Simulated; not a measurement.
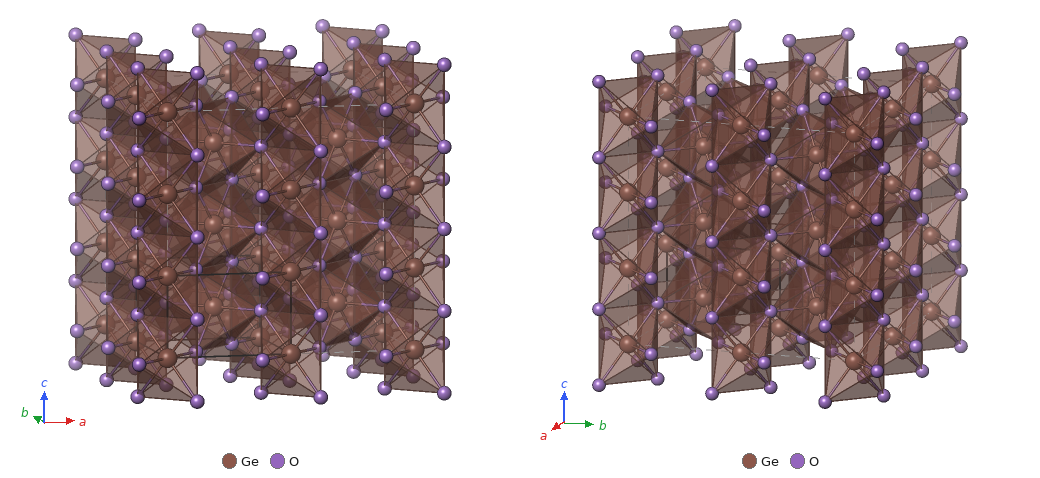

Polyhedra are drawn about Ge (bonds: Ge–O below 2.1 Å); other atoms are plain spheres. Two views of the same piece.

System GeO₂ (space group P4_2/mnm, No. 136); source of the atomic positions: a calculation's input that goes back to an entry of the Crystallography Open Database (an earlier step may have relaxed or displaced it).

Sharing among the drawn polyhedra:

```tsv
site	polyhedron	corner-sharing neighbours	edge-sharing	face-sharing	bond (Å)
Ge	GeO6 octahedron	8	2	0	1.87–1.91
```

They form a three-dimensional framework of corner- and edge-sharing octahedra.

The r2SCAN single point behind this (6 atoms in its input) needed 8.3 s on 2 threads of Arm Neoverse V1, with a peak memory of 0.51 GiB. The host was shared, so the time is rough. The program was a development build.
